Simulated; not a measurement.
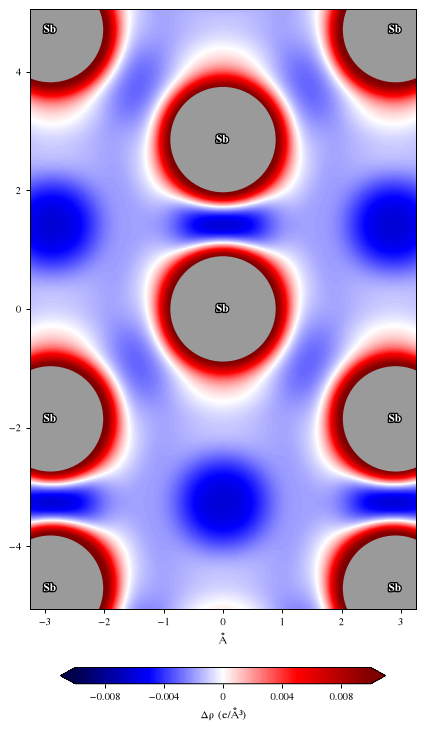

TiSb2: difference of two self-consistent densities at the same geometry, ρ(LDA) − ρ(PBE), on the (110) plane of the conventional cell. Grey discs cover the cores, where the PAW densities can't be compared. Cores are masked to 1.0 Å (Ti) and 0.9 Å (Sb).

Space group I4/mcm. Spin-orbit coupling, left out here, splits and shifts the levels of such heavy elements, by tenths of an eV up to several eV.

Both runs: unnamed code, scalar-relativistic, plane waves and PAW, same cutoff, k-points and PAW files (made with PBE).

```cif
data_structure
_symmetry_space_group_name_H-M 'P 1'
_symmetry_Int_Tables_number 1
_cell_length_a 6.6600
_cell_length_b 6.6600
_cell_length_c 5.8180
_cell_angle_alpha 90.000
_cell_angle_beta 90.000
_cell_angle_gamma 90.000
_cell_volume 258.06
loop_
_atom_site_label
_atom_site_type_symbol
_atom_site_fract_x
_atom_site_fract_y
_atom_site_fract_z
_atom_site_occupancy
Ti1 Ti 0.00000 0.00000 0.25000 1
Ti2 Ti 0.50000 0.50000 0.75000 1
Ti3 Ti 0.00000 0.00000 0.75000 1
Ti4 Ti 0.50000 0.50000 0.25000 1
Sb1 Sb 0.15156 0.65156 0.00000 1
Sb2 Sb 0.65156 0.15156 0.50000 1
Sb3 Sb 0.34844 0.15156 0.00000 1
Sb4 Sb 0.84844 0.65156 0.50000 1
Sb5 Sb 0.84844 0.34844 0.00000 1
Sb6 Sb 0.34844 0.84844 0.50000 1
Sb7 Sb 0.15156 0.34844 0.50000 1
Sb8 Sb 0.65156 0.84844 0.00000 1
```

> What differs between the two levels of theory?

Against PBE, and outside the masked cores, the largest gain lies at the edge of the masked core of Sb, and the largest loss, 0.006 e/Å³, lies 1.4 Å from an antimony nucleus.
- Bader charges are Ti +1.03 and Sb −0.51 e with PBE and Ti +0.96 and Sb −0.48 e with LDA.
- At this volume the pressure is 2 GPa with PBE and −5 GPa with LDA.

Run times: 30 s (LDA) and 31 s (base cell), on 2 threads of Arm Neoverse V2, with other jobs on the host.
